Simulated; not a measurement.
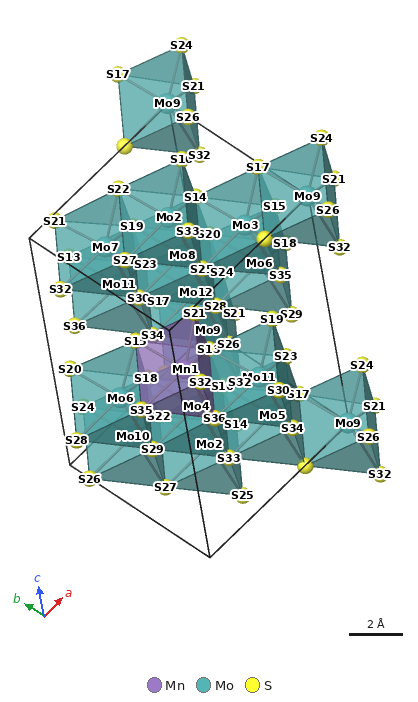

Fig. 1: The structure of run 1 (polyhedral view of the cell of the calculation, seen at an oblique angle; polyhedra are completed across the faces of the cell; atoms are numbered from 1 in the order of the input). An atom can appear more than once, as a periodic image.

**What a change does: geometry relaxation on MnMo11S24**

System: MnMo11S24 (defect cell, 36 atoms in the cell, total charge −1).
Method of run 1: DFT PBE+D3(BJ), scalar-relativistic, plane waves, PAW, spin-polarised.

The structure derives from a Materials Project entry. Text and figures count atoms from 1; the logs count them from 0 in places.

Input file, run 1:
```yaml
crystal:
  lattice:
    - [3.1499836295, -5.4559316894, 6.6474308297]
    - [3.1499836295, 5.4559316894, 6.6474308297]
    - [-6.2999672591, 0.0, 6.6474308297]
  atoms:
    - { symbol: Mn, position: [0.1802524647, 0.1657506261, 0.6547460058], spin: 4.0 }
    - { symbol: Mo, position: [0.4989250144, 0.5020932461, -0.0018714592] }
    - { symbol: Mo, position: [0.8302059477, 0.3316697731, 0.8379833711] }
    - { symbol: Mo, position: [0.3336923653, 0.3336461962, 0.3323545166] }
    - { symbol: Mo, position: [0.6653733199, 0.1671799733, 0.1674847096] }
    - { symbol: Mo, position: [1.0011734186, 0.4979698433, 0.5010227388] }
    - { symbol: Mo, position: [0.3318887959, 0.8363318497, 0.8315753511] }
    - { symbol: Mo, position: [0.6670679175, 0.6663429417, 0.6667173271] }
    - { symbol: Mo, position: [0.9948443378, 0.0025769931, 0.0026619118] }
    - { symbol: Mo, position: [0.1662276936, 0.6680767837, 0.1657326115] }
    - { symbol: Mo, position: [0.5004144534, 0.0005827396, 0.4992248416] }
    - { symbol: Mo, position: [0.8346918777, 0.8323420921, 0.3340178983] }
    - { symbol: S, position: [0.4065799942, 0.2432144928, 0.5772913879] }
    - { symbol: S, position: [0.7455641307, 0.5789620821, 0.9118855082] }
    - { symbol: S, position: [0.0833840206, 0.3982128643, 0.7431982408] }
    - { symbol: S, position: [0.5776513833, 0.4136336988, 0.2440827323] }
    - { symbol: S, position: [0.9096773638, 0.2463231149, 0.0811540126] }
    - { symbol: S, position: [0.2449103346, 0.5787594261, 0.4119135651] }
    - { symbol: S, position: [0.5779109064, 0.9125445084, 0.7452640371] }
    - { symbol: S, position: [0.9133658555, 0.742920903, 0.5802843297] }
    - { symbol: S, position: [0.2415568719, 0.0880716406, 0.897926765] }
    - { symbol: S, position: [0.410451204, 0.7482712975, 0.0766043584] }
    - { symbol: S, position: [0.7455790038, 0.0785767881, 0.4124174271] }
    - { symbol: S, position: [0.0793892998, 0.9132196219, 0.2448072814] }
    - { symbol: S, position: [0.5880488207, 0.4212160789, 0.753452293] }
    - { symbol: S, position: [0.9209201157, 0.7553159762, 0.0874374014] }
    - { symbol: S, position: [0.2527021073, 0.5914250604, 0.9194357581] }
    - { symbol: S, position: [0.7560675985, 0.5862554556, 0.4225162111] }
    - { symbol: S, position: [0.0876354607, 0.4219203499, 0.2548746631] }
    - { symbol: S, position: [0.4209285682, 0.7554645874, 0.5879447926] }
    - { symbol: S, position: [0.751650004, 0.0880401558, 0.9231737407] }
    - { symbol: S, position: [0.0878221481, 0.9367660255, 0.7485456914] }
    - { symbol: S, position: [0.4205591607, 0.2558269179, 0.0870692306] }
    - { symbol: S, position: [0.5887746979, 0.9207236253, 0.2552301701] }
    - { symbol: S, position: [0.9326618288, 0.2504645019, 0.5903522489] }
    - { symbol: S, position: [0.2533067482, 0.0928105606, 0.4263651885] }
  host:
    lattice:
      - [3.1499836295, 0.0, 0.0]
      - [-1.5749918148, 2.7279658447, 0.0]
      - [0.0, 0.0, 6.6474308297]
    atoms:
      - { symbol: Mo, position: [0.0, 0.0, 0.0] }
      - { symbol: S, position: [0.3333333333, 0.6666666667, 0.2356339616] }
      - { symbol: S, position: [0.3333333333, 0.6666666667, 0.7643660384] }
total_charge: -1
basis:
  ecutwfc: 420
  xc_grid: 2
kpoints:
  mp_grid: { grid: [2, 2, 2], shift: [0.5, 0.5, 0.5] }
hamiltonian:
  xc: pbe
  dispersion: d3bj
scf:
  occupations: { method: gaussian, width: 0.01 }
output:
  forces: true
  stress: false
  eigenvalues: true
  populations: true
  charged_corrections:
    defect_position: [0.16666667, 0.16666667, 0.66666667]
    epsilon: [[14.1189, 0.0, 0.0], [0.0, 14.1189, 0.0], [0.0, 0.0, 4.6882]]
  write_density: true
  write_potential: true
  elf: true
  volumetric_format: npy
magnetization:
  spin_polarized: true
relax:
  adjacent_minimum: "off"
  f_tol: 0.025
  max_steps: 45
```

Launched with:
```bash
dft run input.yaml --threads 4 --pin off --max-ram 10240MiB --backend cpu --events-out ev --progress --plain --runs-dir out
```

Hardware: 4 threads of Arm Neoverse V2, 24 GiB of memory available, shared host.

Output, shortened to warnings, some set-up lines, iterations and results (run 1):
```
Basis set: ecut = 420 eV, 13409 PW (Γ), exchange–correlation on 128×128×128 points (8 copies of the dense FFT grid, shifted against one another)
Symmetry: 1 space group operations
k-points: 4 of 8 (time reversal used)
Initial density: superposition of atomic densities (chi_scale 0.1, normalization cell, long waves kept (reshape's long-wave potential 0.31 eV rms))
[...]
SCF iter   1: F=—  HF=-80121.710361 eV  |F-HF|=—  |Δ(HF+E_count)|=         —  Δρ=5.85e-2 (↑5.73e-2 ↓5.85e-2)  dr2=2.01e2  dr2_m=1.66e-1  M=2.643 μB ∫|m|=4.383 μB  β_m=0.30  …
SCF iter   2: F=—  HF=-80104.210750 eV  |F-HF|=—  |Δ(HF+E_count)|=    1.75e1  Δρ=2.96e-2 (↑2.70e-2 ↓2.96e-2)  dr2=5.00e1  dr2_m=5.07e-1  M=2.000 μB ∫|m|=4.232 μB  β_m=0.41  …
SCF iter   3: F=—  HF=-80098.715037 eV  |F-HF|=—  |Δ(HF+E_count)|=    5.50e0  Δρ=1.55e-2 (↑1.29e-2 ↓1.55e-2)  dr2=1.10e1  dr2_m=5.86e-1  M=2.000 μB ∫|m|=3.680 μB  β_m=0.53  …
SCF iter   4: F=—  HF=-80098.049159 eV  |F-HF|=—  |Δ(HF+E_count)|=   6.66e-1  Δρ=1.17e-2 (↑1.17e-2 ↓9.02e-3)  dr2=4.25e0  dr2_m=4.06e-1  M=2.000 μB ∫|m|=3.408 μB  β_m=0.76  …
SCF iter   5: F=—  HF=-80097.589308 eV  |F-HF|=—  |Δ(HF+E_count)|=   4.60e-1  Δρ=5.36e-3 (↑5.36e-3 ↓2.20e-3)  dr2=4.44e-1  dr2_m=3.25e-2  M=2.000 μB ∫|m|=2.981 μB  β_m=0.88  …
[... 163 lines ...]
SCF iter   9: F=—  HF=-80097.829372 eV  |F-HF|=—  |Δ(HF+E_count)|=   7.68e-9  Δρ=7.31e-7 (↑7.31e-7 ↓6.15e-7)  dr2=2.73e-8  dr2_m=6.24e-10  M=2.000 μB ∫|m|=2.649 μB  β_m=0.65  …
SCF iter  10: F=—  HF=-80097.829372 eV  |F-HF|=—  |Δ(HF+E_count)|=  4.95e-10  Δρ=3.32e-7 (↑2.57e-7 ↓3.32e-7)  dr2=2.39e-9  dr2_m=2.61e-10  M=2.000 μB ∫|m|=2.649 μB  β_m=0.82  …
SCF iter  11: F=-80097.829372 eV  HF=-80097.829372 eV  |F-HF|=4.59e-8  |Δ(HF+E_count)|=   5.38e-9  Δρ=1.33e-6 (↑8.48e-7 ↓1.33e-6)  dr2=4.88e-8  dr2_m=6.26e-10  M=2.000 μB …
SCF 13 converged in 11 iterations: F = -80097.829372 eV  dr2 = 4.88e-8
relax step  13: F+E_penalty+E_count = -80097.82937235 eV  Δ(F+E_penalty+E_count) = -1.142e-4 eV  max|allowed force component| = 5.116e-3 eV/Å  Δτ_max = 0.0034 Å  (11 SCF …
SCF converged after 11 iterations
Magnetization: 2.0000 μB (158.0000 up, 156.0000 down)
Absolute magnetization: 2.6522 μB (∫|ρ↑−ρ↓|, with the PAW one-centre terms)
Spin contamination: 0.0964 ħ² per cell (⟨S²⟩ above its minimum at these occupations)
Per-site moments (μB) at R_I (Å): [(1.5460145357983133, 0.9449846897950578), (0.0009722303953648599, 0.9924839812903368), (0.10488208020617067, 0.9855579757353605), (0.04580346997835722, 0.9853005292558714), (0.02696407642924829, 0.989403119821148), (0.10516690522668103, 0.9856427978551224), …
Free energy (F): -80097.829372 eV
Harris-Foulkes:  -80097.829372 eV  (|F-HF|=4.59e-8)
Internal energy: -80097.829372 eV  (E = F + TS)
E sigma→0 (E₀):  -80097.829372 eV
Fermi energy:    10.315881 eV
--- Per-component energies (eV) ---
  E_band       = -2320.255094
  E_kinetic    = 7766.905748
  E_local      = -29537.165269  (includes V_loc(G=0)·N_el)
  E_nonlocal   = 2492.496972
  E_hartree    = 11874.429325
  E_xc         = -4486.627882
  E_vxc        = -4795.263044  (∫ρ·V_xc dr)
  E_paw        = -50918.649397  (= ΣΔE_a)
  E_vpaw       = -1996.073705  (= ΣTr[D̂ρ^β])
  E_aug_tail   = 0.000429  (compensation charges beyond the density's cutoff)
  E_ewald      = -17275.283240
  E_disp       = -13.936059  (pairwise vdW)
  E_smearing   = -0.000000  (= −TS)
  E_closure    = 0.000000  (closes the sum)
[...]
```

Run 2 used a changed input.

The two runs side by side:

```tsv
quantity	run 1	run 2
outcome	converged	converged
free energy per atom (eV)	−2224.9397	−2225.5051
gap on the mesh (eV)	0.28	0.96
net moment of the cell (μB)	2.00	0.00
absolute moment of the cell (μB)	2.65	0.00
largest force (eV/Å)	0.005	0.006
SCF iterations	147	54
irreducible k-points	4	4
wall time (shared host)	17 min	6.7 min
```

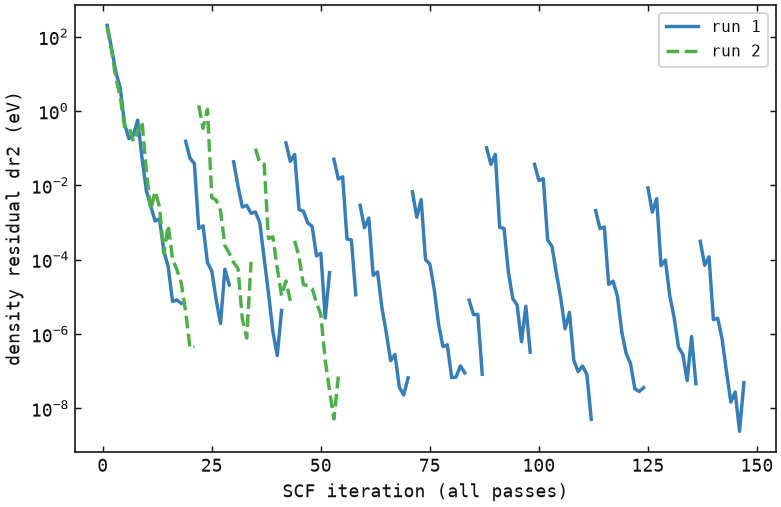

Fig. 2: Convergence of the two runs: density residual dr2 against the SCF iteration. A break in a curve parts two SCF passes. Run 1 takes 147 iterations in all, and run 2 takes 54.

What was changed in the input?

The change (lines with − go, lines with + come):
```diff
-total_charge: -1
+total_charge: 1
```

The total energies belong to different systems, so their difference says nothing on which is more stable or more accurate. The gap on the mesh goes from 0.28 to 0.96 eV. The net moment of the cell goes from 2.00 to 0.00 μB. A charged cell is computed with a uniform neutralising background, so its energy and pressure depend on the cell and aren't those of a real crystal. The SCF takes 54 iterations over all geometry steps against 147. On the same kind of shared host run 2 took about 0.4 times as long.

Output, shortened to warnings, some set-up lines, iterations and results (run 2):
```
WARN: the starting moments were not kept: the SCF closed with an absolute magnetisation of 3.7e-4 μB, where they sum to 4 μB in size (1 site). That is at most 0.1 of that sum. Measured as dr2_m measures the in/out step, that magnetisation stands 3.0e-8 eV from none, at or under the dr2_threshold of 1.6e-5 eV: it is no larger than a step whose dr2_m would equal this threshold. The system may hold …
Basis set: ecut = 420 eV, 13409 PW (Γ), exchange–correlation on 128×128×128 points (8 copies of the dense FFT grid, shifted against one another)
Symmetry: 1 space group operations
k-points: 4 of 8 (time reversal used)
Initial density: superposition of atomic densities (chi_scale 0.1, normalization cell, long waves kept (reshape's long-wave potential 0.31 eV rms))
[...]
SCF iter   1: F=—  HF=-80134.837394 eV  |F-HF|=—  |Δ(HF+E_count)|=         —  Δρ=5.86e-2 (↑5.40e-2 ↓5.86e-2)  dr2=1.82e2  dr2_m=2.48e-1  M=3.000 μB ∫|m|=4.154 μB  β_m=0.30  …
SCF iter   2: F=—  HF=-80123.039756 eV  |F-HF|=—  |Δ(HF+E_count)|=    1.18e1  Δρ=2.87e-2 (↑2.43e-2 ↓2.87e-2)  dr2=4.29e1  dr2_m=7.74e-1  M=1.880 μB ∫|m|=4.243 μB  β_m=0.39  …
SCF iter   3: F=—  HF=-80118.327319 eV  |F-HF|=—  |Δ(HF+E_count)|=    4.71e0  Δρ=1.66e-2 (↑1.63e-2 ↓1.66e-2)  dr2=7.76e0  dr2_m=1.01e0  M=0.000 μB ∫|m|=4.699 μB  β_m=0.56  …
SCF iter   4: F=—  HF=-80117.567462 eV  |F-HF|=—  |Δ(HF+E_count)|=   7.60e-1  Δρ=1.69e-2 (↑1.69e-2 ↓6.14e-3)  dr2=2.42e0  dr2_m=4.72e-1  M=0.000 μB ∫|m|=4.011 μB  β_m=0.57  …
SCF iter   5: F=—  HF=-80117.673756 eV  |F-HF|=—  |Δ(HF+E_count)|=   1.06e-1  Δρ=5.87e-3 (↑5.87e-3 ↓3.43e-3)  dr2=3.73e-1  dr2_m=1.05e-1  M=0.000 μB ∫|m|=3.550 μB  β_m=0.65  …
[... 52 lines ...]
SCF iter   9: F=—  HF=-80118.183620 eV  |F-HF|=—  |Δ(HF+E_count)|=   2.44e-7  Δρ=9.65e-7 (↑9.65e-7 ↓6.02e-7)  dr2=2.96e-8  dr2_m=5.16e-10  M=0.000 μB ∫|m|=0.000 μB  β_m=0.71  …
SCF iter  10: F=—  HF=-80118.183620 eV  |F-HF|=—  |Δ(HF+E_count)|=   9.27e-9  Δρ=5.61e-7 (↑5.61e-7 ↓2.11e-7)  dr2=5.12e-9  dr2_m=3.96e-10  M=0.000 μB ∫|m|=0.000 μB  β_m=0.77  …
SCF iter  11: F=-80118.183620 eV  HF=-80118.183620 eV  |F-HF|=6.80e-8  |Δ(HF+E_count)|=   7.65e-9  Δρ=1.42e-6 (↑1.42e-6 ↓1.23e-6)  dr2=7.16e-8  dr2_m=6.36e-11  M=0.000 μB …
SCF 4 converged in 11 iterations: F = -80118.183620 eV  dr2 = 7.16e-8
relax step   4: F+E_penalty+E_count = -80118.18361989 eV  Δ(F+E_penalty+E_count) = -3.843e-4 eV  max|allowed force component| = 4.818e-3 eV/Å  Δτ_max = 0.0042 Å  (11 SCF …
SCF converged after 11 iterations
Magnetization: 0.0000 μB (156.0000 up, 156.0000 down)
Absolute magnetization: 0.0001 μB (∫|ρ↑−ρ↓|, with the PAW one-centre terms)
Spin contamination: 0.0000 ħ² per cell (⟨S²⟩ above its minimum at these occupations)
Per-site moments (μB) at R_I (Å): [(-2.9878071133148767e-5, 0.946615242984227), (2.0615697599549948e-7, 0.9927702500597957), (2.5170089842243907e-6, 0.9869759001631961), (2.2876104737921788e-6, 0.9869502365984192), (-2.564741205512258e-7, 0.9902086096052554), (2.2796146169431486e-6, …
Free energy (F): -80118.183620 eV
Harris-Foulkes:  -80118.183620 eV  (|F-HF|=6.80e-8)
Internal energy: -80118.183620 eV  (E = F + TS)
E sigma→0 (E₀):  -80118.183620 eV
Fermi energy:    9.609385 eV
--- Per-component energies (eV) ---
  E_band       = -2366.925113
  E_kinetic    = 7723.652461
  E_local      = -29506.915642  (includes V_loc(G=0)·N_el)
  E_nonlocal   = 2482.152171
  E_hartree    = 11844.318631
  E_xc         = -4463.419481
  E_vxc        = -4764.968733  (∫ρ·V_xc dr)
  E_paw        = -50913.126020  (= ΣΔE_a)
  E_vpaw       = -1989.465332  (= ΣTr[D̂ρ^β])
  E_aug_tail   = 0.000431  (compensation charges beyond the density's cutoff)
  E_ewald      = -17270.910212
  E_disp       = -13.935959  (pairwise vdW)
  E_smearing   = -0.000000  (= −TS)
  E_closure    = 0.000000  (closes the sum)
[...]
```

For both runs: The cell is charged and computed with a neutralising background, so its energy and pressure depend on the cell and aren't those of a real crystal. Semilocal DFT without U tends to delocalise the d electrons of such compounds and to underestimate the gap. For run 2: Warnings: starting moments were lost or changed.
